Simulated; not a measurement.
The structure in question:

```xyz
4
Lattice="3.2024 0.0000 0.0000 -1.6012 2.7734 0.0000 0.0000 0.0000 5.2320" Properties=species:S:1:pos:R:3 pbc="T T T"
Co    0.0000    1.8489    0.0173
Co    1.6012    0.9245    2.6333
O     0.0000    1.8489    1.9447
O     1.6012    0.9245    4.5607
```

Q: Summarise the structure in words.

A: The structure is one of CoO. It belongs to space group P6_3mc (No. 186) and has a primitive hexagonal lattice. This arrangement goes by the name wurtzite. It has 4 atoms to the cell (2 Co, 2 O). Co sits among four O in a tetrahedral arrangement at 1.93 to 1.97 Å. The O atoms are each bonded to four Co in a tetrahedral arrangement at 1.93 to 1.97 Å. The bonds build a three-dimensional framework.

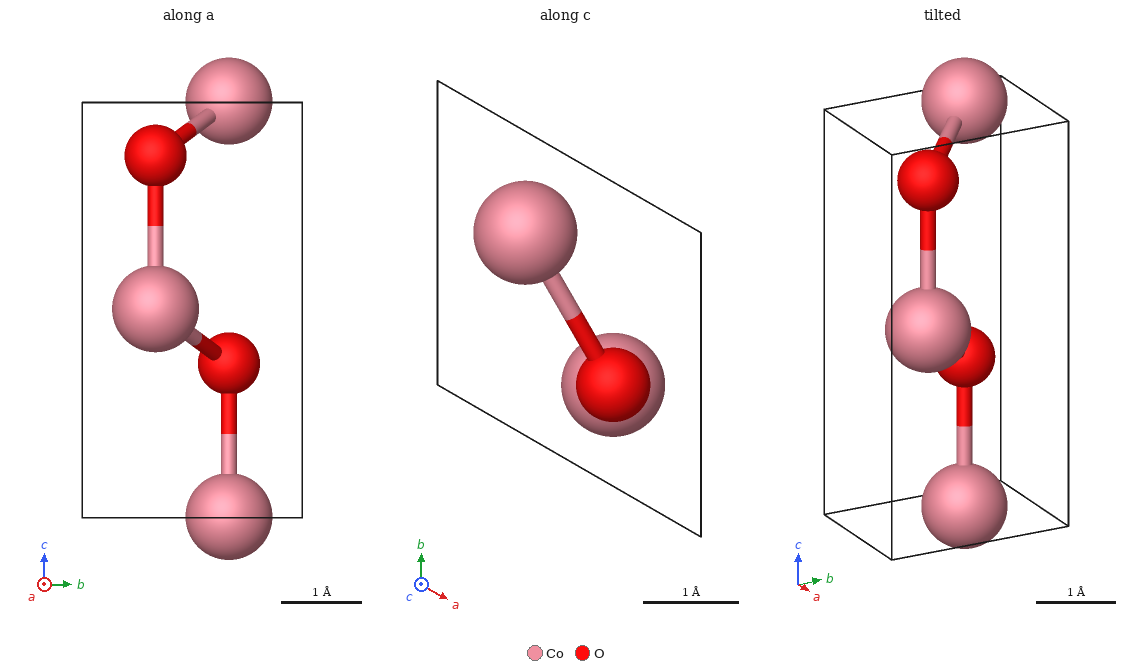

Drawn in the ball-and-stick manner and seen along the a axis, along the c axis and slightly off an axis. The wireframe shows the conventional unit cell. Colours: cobalt pink, oxygen red.

The structure comes from a structure listed in the Materials Project. Earlier steps of the study may have refined or changed the cell and positions. A calculation with the program used it as input.

Time and hardware: a run of the calculation behind this (4 atoms in its input, 2 SCF iterations) took 70 s on one thread of Intel Xeon Platinum 8259CL (Skylake/Cascade Lake), with a peak memory of 0.65 GiB. The host was shared, so the time is rough. The program was a development build.
